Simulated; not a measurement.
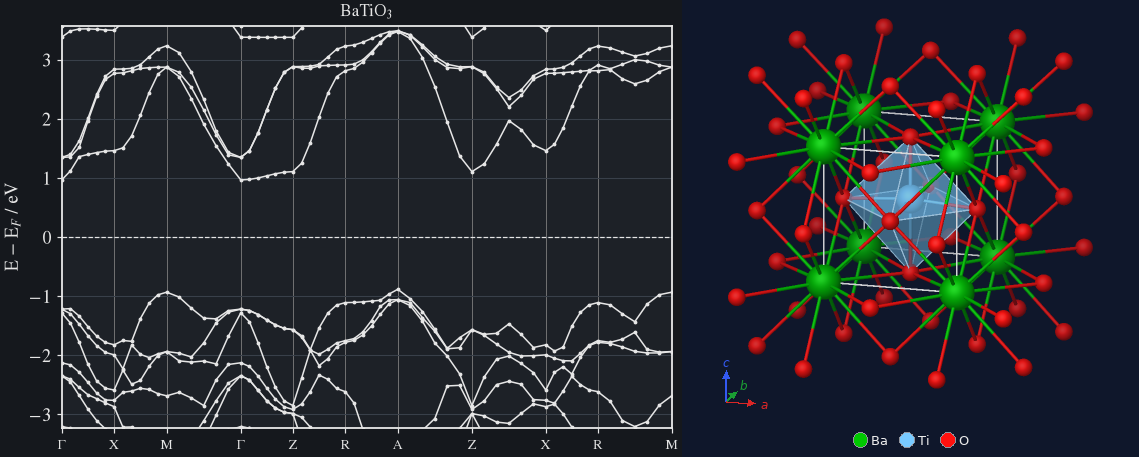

Band structure of BaTiO₃, space group P4mm (No. 99), 5 atoms in the cell, a database entry, rescaled, beside the structure. Level of theory: DFT with PBEsol, PAW plane waves, no spin polarisation, 7×7×6 k mesh, 420 eV cutoff, cold smearing of 0.017 eV. Energies are counted from the Fermi level. The path runs straight from each named point to the next. The path has few k points, so lines between them are rough.

A semiconductor. The gap along this path is 1.85 eV and indirect, from the valence-band top at A to the conduction-band bottom at Γ; the smallest direct gap is 2.19 eV, at Γ. The top valence level at A is a single band, not degenerate (spin aside). The next level lies only 0.17 eV lower. The top valence band spans 1.0 eV and the lowest conduction band 2.5 eV. The direct gaps are 2.67 eV at Z, 3.81 eV at M and 3.92 eV at R.

Cost: the run behind this (5 atoms in its input) took 49 s (wall time) on one thread (processor not recorded). The program was a development build.
